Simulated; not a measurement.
Input of the run:

```
crystal:
  lattice:
    - [3.95003629, 0.0, 0.0]
    - [0.0, 3.95003629, 0.0]
    - [0.0, 0.0, 14.48275114]
  atoms:
    - { symbol: O, position: [0.25, 0.25, 0.0745] }
    - { symbol: O, position: [0.75, 0.75, 0.9255] }
    - { symbol: Co, position: [0.25, 0.25, 0.2069], spin: 3.0 }
    - { symbol: Co, position: [0.75, 0.75, 0.7931], spin: 3.0 }
    - { symbol: Sr, position: [0.75, 0.75, 0.3442] }
    - { symbol: Sr, position: [0.25, 0.25, 0.6558] }
    - { symbol: Sr, position: [0.75, 0.75, 0.0981] }
    - { symbol: Sr, position: [0.25, 0.25, 0.9019] }
    - { symbol: Cl, position: [0.25, 0.25, 0.4247] }
    - { symbol: Cl, position: [0.75, 0.75, 0.5753] }
    - { symbol: O, position: [0.25, 0.75, 0.2296] }
    - { symbol: O, position: [0.75, 0.25, 0.2296] }
    - { symbol: O, position: [0.75, 0.25, 0.7704] }
    - { symbol: O, position: [0.25, 0.75, 0.7704] }
  symmetry: { detect: false, time_reversal: true }
kpoints:
  mp_grid: { grid: [6, 6, 2], shift: [0, 0, 0] }
  band_path:
    path:
      - [0.0, 0.0, 0.0]
      - [0.0, 0.5, 0.0]
      - [0.5, 0.5, 0.0]
      - [0.0, 0.0, 0.0]
      - [0.0, 0.0, 0.5]
      - [0.0, 0.5, 0.5]
      - [0.5, 0.5, 0.5]
      - [0.0, 0.0, 0.5]
      - [0.0, 0.5, 0.0]
      - [0.0, 0.5, 0.5]
      - [0.5, 0.5, 0.0]
    npoints: 7
magnetization:
  spin_polarized: true
scf:
  occupations: { method: fermi_dirac }
  lower_state_search: "off"
  max_iter: 200
hamiltonian:
  pseudopotentials: { kind: paw }
  xc: pbe
  hubbard:
    projectors: all-electron-ortho-atomic
    sites: [{ species: Co, l: d, u_eff: 6.38 }]
basis:
  ecutwfc: 420
  fft_grid_basis: typed
output:
  forces: true
  stress: true
  eigenvalues: true
  bader: true
  populations: true
  elf: true
  write_potential: true
  volumetric_format: npy
  dos:
    e_range: [-12, 8]
    de: 0.05
    projected: { site_lists: { Cl: [Cl], Co: [Co], O: [O], Sr: [Sr] } }
  write_density: true
checkpoint:
  read: saved_state
```

Run as:
```bash
dft run input.yaml --threads 2 --pin off --max-ram 5120MiB --backend cpu --events-out ev --progress --plain --runs-dir out
```

How will the Co d shell be filled?

Counting eigenvalues over 0.6 as filled, Co has 7 filled d states (d⁷), 5 up and 2 down, high spin; the eigenvalues sum to 7.2. The small eigenvalues come from mixing with neighbours' orbitals.

The atoms aren't at rest in this cell (largest force 0.7 eV/Å), so the relaxed material can differ.

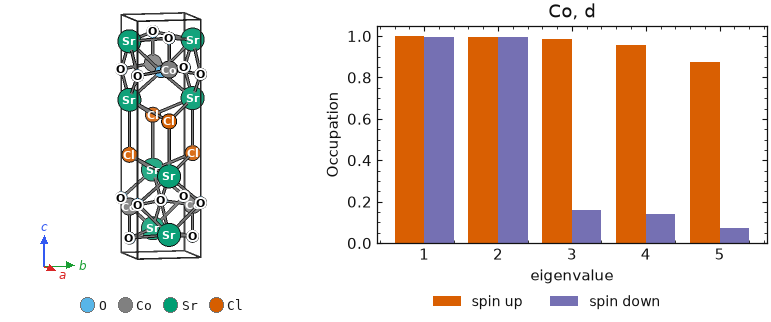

Eigenvalues of the local occupation matrix of the d shell (Löwdin-orthogonalised atomic projectors). The structure is drawn too.

Time and hardware: the calculation behind this (14 atoms in its input) took 13 min on 2 threads (processor not recorded). The program was a development build.
